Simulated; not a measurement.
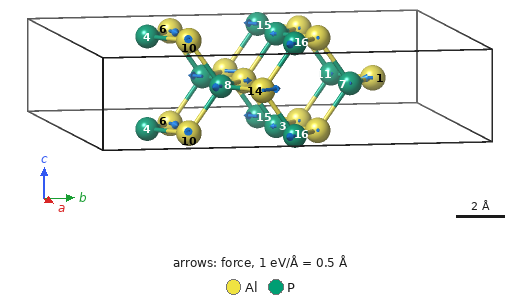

Starting geometry of a wire of composition AlP with the computed forces as blue arrows. Style: ball-and-stick. Shown: the cell of the calculation, with the vacuum cut short (origin shifted), slightly off an axis.

Case: wire along [1 1 0], 16 atoms a period.

Computed with DFT PBE, scalar-relativistic, plane waves, PAW. Set-up: plane-wave cutoff 420 eV; k-point mesh 1 × 1 × 9; occupations gaussian; smearing width 0.05 eV; collinear spin; cell relaxed at fixed a, b, alpha, beta, gamma; force threshold 0.02 eV/Å; at most 45 steps.

What follows when this structure is relaxed?

Answer. It isn't relaxed: the largest force vector, on Al atoms, is 2.20 eV/Å. The final displacements follow the starting forces only in part (cosine between the two patterns 0.58). Over 13 accepted moves (14 points after the start) the energy falls by 4.744 eV per cell of the calculation. The largest force component goes from 1.8 to 0.019 eV/Å. At 1 point the geometry stayed and the basis and grid were re-selected for the new cell (energy shift of 1.1 meV per cell of the calculation at most each time). An Al atom moves most relative to the layer's centre: 2.06 Å. By element the largest moves are Al 2.06 Å, P 0.44 Å. Along the periodic axis the drawn cell goes c 3.894 → 3.811 Å (−2.1 %). Some distances before and after: Al–P 4.566 → 2.693 Å, Al–P 2.385 → 2.708 Å, Al–P 2.385 → 2.273 Å, Al–P 2.385 → 2.440 Å. New near contacts form: Al–P (4.57 → 2.69 Å). Among the angles between lasting bonds that change: Al–P–Al 109.5° → 76.0°, P–Al–P 109.5° → 140.9°, Al–P–Al 109.5° → 84.2°. The program noted that the starting moments weren't kept.

Cost: the PBE cell relaxation behind this (16 atoms in its input) took 5.4 min of wall time on 4 threads of Intel Xeon 6975P-C (Granite Rapids), with a peak memory of 2.1 GiB. The command was `dft run input.yaml --threads 4 --pin off --max-ram 11264MiB --backend cpu --events-out ev --progress --plain --runs-dir out`. The host was shared with other jobs. The program was a development build.
